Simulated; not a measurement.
Geometry relaxation of Ta₆HN₆ (part 1 of 3)

The run: geometry relaxation of Ta₆HN₆ (slab, 13 atoms in the cell). Method and program: DFT PBEsol, scalar-relativistic, plane waves, PAW, no spin polarisation.

The structure derives from an entry of the Crystallography Open Database. The input holds or restrains some coordinates. It belongs to a series of runs on one base structure; here: H put at a hollow N-N-Ta site. Figures and captions count atoms from 1; the log counts them from 0 in places.

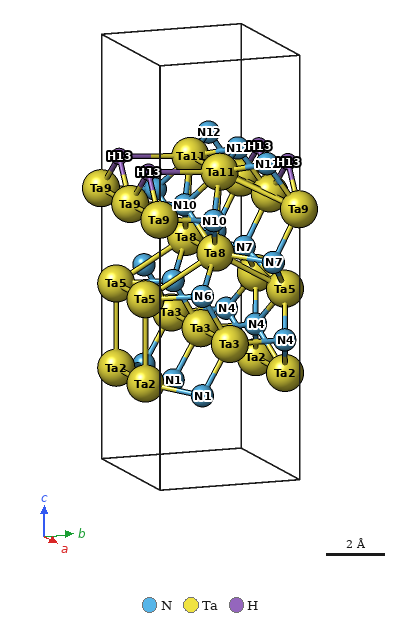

*The starting structure (ball-and-stick view of the 2 × 1 repeat of the cell, with the vacuum cut short, seen slightly off an axis; atoms are numbered from 1 in the order of the input). An atom can appear more than once, as a periodic image.*

**The input**
```yaml
crystal:
  lattice:
    - [2.8959972706, 0.0, 0.0]
    - [0.0, 5.1789208721, 0.0]
    - [0.0, 0.0, 27.013674995]
  atoms:
    - { symbol: "N", position: [0.0, 0.3033145292, 0.3146554477] }
    - { symbol: Ta, position: [0.5, 0.0, 0.3246234842] }
    - { symbol: Ta, position: [0.0, 0.5, 0.3799667753] }
    - { symbol: "N", position: [0.0, 0.8933709415, 0.3799667753] }
    - { symbol: Ta, position: [0.5, 0.0, 0.4353100664] }
    - { symbol: "N", position: [0.0, 0.3033145292, 0.445278103] }
    - { symbol: "N", position: [0.0, 0.8120351398, 0.4828190274] }
    - { symbol: Ta, position: [0.5, 0.5007561724, 0.4895877817] }
    - { symbol: Ta, position: [0.0, -0.0044633562, 0.5501881246] }
    - { symbol: "N", position: [0.0, 0.3848858409, 0.5436479008] }
    - { symbol: Ta, position: [0.5, 0.5315047172, 0.5954531779] }
    - { symbol: "N", position: [0.0, 0.7657687273, 0.6131506824] }
    - { symbol: H, position: [0.5, 0.0210140573, 0.602045196] }
basis:
  ecutwfc: 420
kpoints:
  mp_grid: { grid: [10, 6, 1] }
hamiltonian:
  xc: pbesol
scf:
  occupations: { method: gaussian, width: 0.1 }
output:
  forces: true
  eigenvalues: true
  write_density: true
  write_potential: true
  elf: true
  volumetric_format: npy
relax:
  adjacent_minimum: "off"
  f_tol: 0.03
  max_steps: 70
  constraints: [{ sites: [0, 1, 2, 3, 4, 5] }]
efield:
  axis: 3
  dipole_correction: true
  ramp_width: 0.04
```

Run on 2 threads of Intel Xeon (Granite Rapids), 192 GiB of memory available, shared host.

Launched with:
```bash
dft run input.yaml --threads 2 --pin off --max-ram 5120MiB --backend cpu --events-out ev --progress --plain --runs-dir out
```

**Output**
```
Engine: dft, x86_64-unknown-linux-gnu
Pseudopotentials: kind: paw
Pseudopotential: N, paw, valence charge 5, recommended cutoff 420 eV (normal), N.paw
Pseudopotential: Ta, paw, valence charge 13, recommended cutoff 420 eV (normal), Ta.paw
Pseudopotential: H, paw, valence charge 1, recommended cutoff 420 eV (normal), H.paw
Functional definition: PBEsol
  exchange = pbesol_x
  correlation = pbesol_c
Crystal: 13 atoms, lattice volume = 405.155 Å³
Basis set: ecut = 420 eV, 7851 PW (Γ), exchange–correlation on 40×72×384 points (8 copies of the dense FFT grid, shifted against one another)
Bands: 68, of which v1, the nominal top of the filled ones, is band 55 counted from 1 (54 counted from 0)
Symmetry: 2 space group operations
Space group: Pm (ITA 6), of the structure as read, at distance tolerance 7.4e-5 Å
k-points: 24 of 60 (time reversal used)
Non-local potential: N, projectors of the file, l = 0: 2, l = 1: 2, l = 2: 1
Non-local potential: Ta, projectors of the file, l = 0: 3, l = 1: 2, l = 2: 2, l = 3: 1
Non-local potential: H, projectors of the file, l = 0: 2, l = 1: 1
PAW form: soft (Blöchl's): semilocal exchange-correlation on the pseudo side does not see the compensation charge
PAW frozen core: N, regenerated for the run's functional, and the local potential with it (the file was generated under x = pbe(κ = 0.804, μ = 0.2195149727645171), c = pbe(β = 0.06672455060314922))
PAW frozen core: Ta, regenerated for the run's functional, and the local potential with it (the file was generated under x = pbe(κ = 0.804, μ = 0.2195149727645171), c = pbe(β = 0.06672455060314922))
PAW one-centre angular grid: N, 110 points (default); XC on 64 Gauss nodes
PAW one-centre angular grid: Ta, 590 points (default); XC on 64 Gauss nodes
PAW one-centre angular grid: H, 110 points (default); XC on 64 Gauss nodes
Initial density: superposition of atomic densities (neutral atoms: chi_scale 0, normalization atom), corrected by the library's trained network
Initial wavefunctions: pseudopotential atomic-orbital guess
Functional: x = pbesol(κ = 0.804, μ = 0.12345679012345678), c = pbesol(β = 0.046)
SCF iter   1: F=—  HF=-61134.642121 eV  |F-HF|=—  |Δ(HF+E_count)|=         —  Δρ=1.16e-2  dr2=5.22e0  ethr=1.77e-3  p=0.020 e·Å  D=8.75e-3 V/Å  ΔV_dip=-0.24 eV  dr2_dipole=1.68e0  V_vac-E_F(+/−)=4.69/4.92 eV  ⟨swp⟩=9.4  Hψ=8635  notcnv=0  defer=1
efield: sawtooth ramp at fractional position 0.9439 (placed from the atoms, in the widest stretch of the axis that holds none; the zero of the levels goes with the place), width 0.0400; the density the first Hamiltonian is built on has a dipole p = 0.020 e·Å; the dipole correction subtracts the counter field D = 8.75e-3 V/Å, which shifts the + side's vacuum level by -0.24 eV against the − side's; the planar-averaged density in the ramp window peaks in size at 8.0e-6 e/Å³
preconditioner: auto → LDOS  [metal: Δε(μ)=0.011 eV  Ē_g=8.747 eV  σ=0.100 eV  W_gap=0.06  n_scr=54 (ndim 8)  ℏωp=14.4 eV  f_vac=0.592  D(μ)=5.00/eV (n_scr^D=26)  β→1.0]
SCF iter   2: F=—  HF=-61134.517183 eV  |F-HF|=—  |Δ(HF+E_count)|=   1.25e-1  Δρ=8.67e-3  dr2=1.79e0  ethr=1.77e-3  p=0.027 e·Å  D=1.19e-2 V/Å  ΔV_dip=-0.32 eV  dr2_dipole=5.56e-1  V_vac-E_F(+/−)=4.30/4.62 eV  ⟨swp⟩=2.8  Hψ=2778  notcnv=0  defer=157
SCF iter   3: F=—  HF=-61134.434572 eV  |F-HF|=—  |Δ(HF+E_count)|=   8.26e-2  Δρ=1.00e-3  dr2=6.19e-3  ethr=1.64e-3  p=0.025 e·Å  D=1.12e-2 V/Å  ΔV_dip=-0.30 eV  dr2_dipole=9.06e-9  V_vac-E_F(+/−)=4.40/4.70 eV  ⟨swp⟩=2.3  Hψ=1909  notcnv=0  defer=157
SCF iter   4: F=—  HF=-61134.439801 eV  |F-HF|=—  |Δ(HF+E_count)|=   5.23e-3  Δρ=6.05e-4  dr2=3.63e-3  ethr=5.68e-6  p=0.026 e·Å  D=1.15e-2 V/Å  ΔV_dip=-0.31 eV  dr2_dipole=3.53e-4  V_vac-E_F(+/−)=4.36/4.67 eV  ⟨swp⟩=3.1  Hψ=3292  notcnv=0  defer=149
SCF iter   5: F=—  HF=-61134.439755 eV  |F-HF|=—  |Δ(HF+E_count)|=   4.59e-5  Δρ=3.32e-4  dr2=8.29e-4  ethr=3.33e-6  p=0.026 e·Å  D=1.17e-2 V/Å  ΔV_dip=-0.32 eV  dr2_dipole=2.02e-4  V_vac-E_F(+/−)=4.34/4.65 eV  ⟨swp⟩=2.0  Hψ=2094  notcnv=0  defer=149
SCF iter   6: F=—  HF=-61134.439858 eV  |F-HF|=—  |Δ(HF+E_count)|=   1.03e-4  Δρ=1.49e-4  dr2=1.89e-4  ethr=7.61e-7  p=0.027 e·Å  D=1.19e-2 V/Å  ΔV_dip=-0.32 eV  dr2_dipole=5.38e-5  V_vac-E_F(+/−)=4.32/4.64 eV  ⟨swp⟩=2.0  Hψ=1830  notcnv=0  defer=149
SCF iter   7: F=-61134.439902 eV  HF=-61134.439900 eV  |F-HF|=2.52e-6  |Δ(HF+E_count)|=   4.15e-5  Δρ=6.90e-5  dr2=1.63e-5  ethr=2.06e-8  p=0.027 e·Å  D=1.20e-2 V/Å  ΔV_dip=-0.32 eV  dr2_dipole=2.76e-7  V_vac-E_F(+/−)=4.32/4.64 eV  ⟨swp⟩=25.2  Hψ=19787  notcnv=0
SCF 1 converged in 7 iterations: F = -61134.439902 eV  dr2 = 1.63e-5
  greatest PAW one-centre occupation: 1.000 electrons in one spin orbital (limit 2), on the Ta atom at site 8 (counted from 0), in its partial waves of l = 0
relax step   1: F+E_penalty+E_count = -61134.43990231 eV  Δ(F+E_penalty+E_count) = +0.000e0 eV  max|allowed force component| = 1.970e0 eV/Å  Δτ_max = 0.0000 Å  (7 SCF iters, dr2 threshold 2.25e-5 eV, accepted)
Initial density: handed on by an earlier stage of this run
Initial wavefunctions: those handed on with the density
iter 1 solved again at ethr=1.21e-3 eV; its pass at ethr=3.10e-3 eV (dr2=1.32e0 eV) is discarded
SCF iter   1: F=—  HF=-61134.966905 eV  |F-HF|=—  |Δ(HF+E_count)|=         —  Δρ=6.17e-3  dr2=1.46e0  ethr=1.21e-3  p=0.027 e·Å  D=1.20e-2 V/Å  ΔV_dip=-0.32 eV  dr2_dipole=6.30e-1  V_vac-E_F(+/−)=4.36/4.68 eV  ⟨swp⟩=1.3  Hψ=5242  notcnv=0  defer=141
efield: sawtooth ramp at fractional position 0.9439 (handed on by an earlier solve), width 0.0400; the density the first Hamiltonian is built on has a dipole p = 0.027 e·Å; the dipole correction subtracts the counter field D = 1.20e-2 V/Å, which shifts the + side's vacuum level by -0.32 eV against the − side's; the planar-averaged density in the ramp window peaks in size at 3.5e-6 e/Å³
preconditioner: auto → LDOS  [metal: Δε(μ)=0.019 eV  Ē_g=8.768 eV  σ=0.100 eV  W_gap=0.10  n_scr=54 (ndim 8)  ℏωp=14.4 eV  f_vac=0.590  D(μ)=7.28/eV (n_scr^D=36)  β→1.0]
SCF iter   2: F=—  HF=-61134.926330 eV  |F-HF|=—  |Δ(HF+E_count)|=   4.06e-2  Δρ=2.06e-3  dr2=5.26e-2  ethr=1.21e-3  p=0.012 e·Å  D=5.25e-3 V/Å  ΔV_dip=-0.14 eV  dr2_dipole=1.40e-2  V_vac-E_F(+/−)=4.50/4.65 eV  ⟨swp⟩=2.3  Hψ=2084  notcnv=0  defer=141
SCF iter   3: F=—  HF=-61134.921157 eV  |F-HF|=—  |Δ(HF+E_count)|=   5.17e-3  Δρ=8.84e-4  dr2=1.78e-2  ethr=4.83e-5  p=0.016 e·Å  D=7.26e-3 V/Å  ΔV_dip=-0.20 eV  dr2_dipole=5.71e-3  V_vac-E_F(+/−)=4.46/4.65 eV  ⟨swp⟩=3.0  Hψ=3070  notcnv=0  defer=142
SCF iter   4: F=—  HF=-61134.919718 eV  |F-HF|=—  |Δ(HF+E_count)|=   1.44e-3  Δρ=3.58e-4  dr2=3.20e-3  ethr=1.63e-5  p=0.016 e·Å  D=7.01e-3 V/Å  ΔV_dip=-0.19 eV  dr2_dipole=1.04e-3  V_vac-E_F(+/−)=4.46/4.65 eV  ⟨swp⟩=2.0  Hψ=1791  notcnv=0  defer=142
SCF iter   5: F=—  HF=-61134.919702 eV  |F-HF|=—  |Δ(HF+E_count)|=   1.55e-5  Δρ=1.15e-4  dr2=7.68e-5  ethr=9.17e-8  p=0.016 e·Å  D=7.12e-3 V/Å  ΔV_dip=-0.19 eV  dr2_dipole=9.29e-6  V_vac-E_F(+/−)=4.46/4.65 eV  ⟨swp⟩=27.3  Hψ=21526  notcnv=0
SCF iter   6: F=-61134.919717 eV  HF=-61134.919719 eV  |F-HF|=2.20e-6  |Δ(HF+E_count)|=   1.71e-5  Δρ=5.84e-5  dr2=1.36e-5  ethr=7.04e-8  p=0.016 e·Å  D=7.35e-3 V/Å  ΔV_dip=-0.20 eV  dr2_dipole=2.67e-7  V_vac-E_F(+/−)=4.45/4.65 eV  ⟨swp⟩=18.0  Hψ=19129  notcnv=0
SCF 2 converged in 6 iterations: F = -61134.919717 eV  dr2 = 1.36e-5
  greatest PAW one-centre occupation: 1.000 electrons in one spin orbital (limit 2), on the Ta atom at site 2 (counted from 0), in its partial waves of l = 0
relax step   2: F+E_penalty+E_count = -61134.91971699 eV  Δ(F+E_penalty+E_count) = -4.798e-1 eV  max|allowed force component| = 1.381e0 eV/Å  Δτ_max = 0.1983 Å  (6 SCF iters, dr2 threshold 1.00e-4 eV, accepted)
iter 1 solved again at ethr=4.70e-4 eV; its pass at ethr=3.10e-3 eV (dr2=5.12e-1 eV) is discarded
SCF iter   1: F=—  HF=-61135.195575 eV  |F-HF|=—  |Δ(HF+E_count)|=         —  Δρ=4.62e-3  dr2=5.47e-1  ethr=4.70e-4  p=0.016 e·Å  D=7.35e-3 V/Å  ΔV_dip=-0.20 eV  dr2_dipole=2.03e-1  V_vac-E_F(+/−)=4.48/4.67 eV  ⟨swp⟩=1.5  Hψ=5037  notcnv=0  defer=144
efield: sawtooth ramp at fractional position 0.9439 (handed on by an earlier solve), width 0.0400; the density the first Hamiltonian is built on has a dipole p = 0.016 e·Å; the dipole correction subtracts the counter field D = 7.35e-3 V/Å, which shifts the + side's vacuum level by -0.20 eV against the − side's; the planar-averaged density in the ramp window peaks in size at 3.2e-6 e/Å³
preconditioner: auto → LDOS  [metal: Δε(μ)=0.014 eV  Ē_g=8.769 eV  σ=0.100 eV  W_gap=0.08  n_scr=54 (ndim 8)  ℏωp=14.4 eV  f_vac=0.591  D(μ)=7.01/eV (n_scr^D=36)  β→1.0]
SCF iter   2: F=—  HF=-61135.170820 eV  |F-HF|=—  |Δ(HF+E_count)|=   2.48e-2  Δρ=1.46e-3  dr2=3.59e-2  ethr=4.70e-4  p=0.013 e·Å  D=5.65e-3 V/Å  ΔV_dip=-0.15 eV  dr2_dipole=9.57e-3  V_vac-E_F(+/−)=4.50/4.65 eV  ⟨swp⟩=2.0  Hψ=2165  notcnv=0  defer=144
SCF iter   3: F=—  HF=-61135.168921 eV  |F-HF|=—  |Δ(HF+E_count)|=   1.90e-3  Δρ=4.71e-4  dr2=3.91e-3  ethr=3.29e-5  p=0.014 e·Å  D=6.13e-3 V/Å  ΔV_dip=-0.17 eV  dr2_dipole=5.48e-4  V_vac-E_F(+/−)=4.49/4.66 eV  ⟨swp⟩=2.5  Hψ=2371  notcnv=0  defer=145
SCF iter   4: F=—  HF=-61135.168542 eV  |F-HF|=—  |Δ(HF+E_count)|=   3.79e-4  Δρ=1.17e-4  dr2=1.80e-4  ethr=3.59e-6  p=0.014 e·Å  D=6.48e-3 V/Å  ΔV_dip=-0.17 eV  dr2_dipole=1.91e-5  V_vac-E_F(+/−)=4.48/4.66 eV  ⟨swp⟩=2.3  Hψ=2210  notcnv=0  defer=145
SCF iter   5: F=-61135.168539 eV  HF=-61135.168547 eV  |F-HF|=8.33e-6  |Δ(HF+E_count)|=   4.85e-6  Δρ=5.63e-5  dr2=2.22e-5  ethr=9.17e-8  p=0.015 e·Å  D=6.77e-3 V/Å  ΔV_dip=-0.18 eV  dr2_dipole=1.99e-7  V_vac-E_F(+/−)=4.47/4.66 eV  ⟨swp⟩=25.9  Hψ=20322  notcnv=0
SCF 3 converged in 5 iterations: F = -61135.168539 eV  dr2 = 2.22e-5
relax step   3: F+E_penalty+E_count = -61135.16853869 eV  Δ(F+E_penalty+E_count) = -2.488e-1 eV  max|allowed force component| = 6.766e-1 eV/Å  Δτ_max = 0.1950 Å  (5 SCF iters, dr2 threshold 1.00e-4 eV, accepted)
iter 1 solved again at ethr=2.37e-4 eV; its pass at ethr=3.10e-3 eV (dr2=2.58e-1 eV) is discarded
SCF iter   1: F=—  HF=-61135.256290 eV  |F-HF|=—  |Δ(HF+E_count)|=         —  Δρ=5.06e-3  dr2=2.82e-1  ethr=2.37e-4  p=0.015 e·Å  D=6.77e-3 V/Å  ΔV_dip=-0.18 eV  dr2_dipole=8.43e-2  V_vac-E_F(+/−)=4.49/4.68 eV  ⟨swp⟩=2.0  Hψ=5221  notcnv=0  defer=152
efield: sawtooth ramp at fractional position 0.9439 (handed on by an earlier solve), width 0.0400; the density the first Hamiltonian is built on has a dipole p = 0.015 e·Å; the dipole correction subtracts the counter field D = 6.77e-3 V/Å, which shifts the + side's vacuum level by -0.18 eV against the − side's; the planar-averaged density in the ramp window peaks in size at 2.7e-6 e/Å³
preconditioner: auto → LDOS  [metal: Δε(μ)=0.045 eV  Ē_g=8.781 eV  σ=0.100 eV  W_gap=0.24  n_scr=54 (ndim 8)  ℏωp=14.4 eV  f_vac=0.592  D(μ)=7.07/eV (n_scr^D=36)  β→1.0]
SCF iter   2: F=—  HF=-61135.230642 eV  |F-HF|=—  |Δ(HF+E_count)|=   2.56e-2  Δρ=1.76e-3  dr2=1.75e-2  ethr=2.37e-4  p=0.015 e·Å  D=6.92e-3 V/Å  ΔV_dip=-0.19 eV  dr2_dipole=5.66e-4  V_vac-E_F(+/−)=4.47/4.66 eV  ⟨swp⟩=2.0  Hψ=2246  notcnv=0  defer=152
SCF iter   3: F=—  HF=-61135.228323 eV  |F-HF|=—  |Δ(HF+E_count)|=   2.32e-3  Δρ=6.25e-4  dr2=2.81e-3  ethr=1.61e-5  p=0.015 e·Å  D=6.63e-3 V/Å  ΔV_dip=-0.18 eV  dr2_dipole=2.85e-5  V_vac-E_F(+/−)=4.48/4.66 eV  ⟨swp⟩=3.0  Hψ=3037  notcnv=0  defer=152
SCF iter   4: F=—  HF=-61135.227773 eV  |F-HF|=—  |Δ(HF+E_count)|=   5.50e-4  Δρ=1.39e-4  dr2=1.21e-4  ethr=2.58e-6  p=0.016 e·Å  D=6.93e-3 V/Å  ΔV_dip=-0.19 eV  dr2_dipole=1.35e-5  V_vac-E_F(+/−)=4.48/4.66 eV  ⟨swp⟩=2.5  Hψ=2555  notcnv=0  defer=152
SCF iter   5: F=-61135.227782 eV  HF=-61135.227778 eV  |F-HF|=3.67e-6  |Δ(HF+E_count)|=   5.74e-6  Δρ=6.37e-5  dr2=1.53e-5  ethr=9.17e-8  p=0.016 e·Å  D=7.02e-3 V/Å  ΔV_dip=-0.19 eV  dr2_dipole=1.57e-8  V_vac-E_F(+/−)=4.47/4.66 eV  ⟨swp⟩=24.8  Hψ=20280  notcnv=0
SCF 4 converged in 5 iterations: F = -61135.227782 eV  dr2 = 1.53e-5
relax step   4: F+E_penalty+E_count = -61135.22778198 eV  Δ(F+E_penalty+E_count) = -5.924e-2 eV  max|allowed force component| = 3.349e-1 eV/Å  Δτ_max = 0.1945 Å  (5 SCF iters, dr2 threshold 1.00e-4 eV, accepted)
```

Run time: the PBEsol relaxation behind this (13 atoms in its input) took 2.3 min of wall time on 2 threads of Intel Xeon 6975P-C (Granite Rapids). The machine was shared with other jobs. The program was a development build.
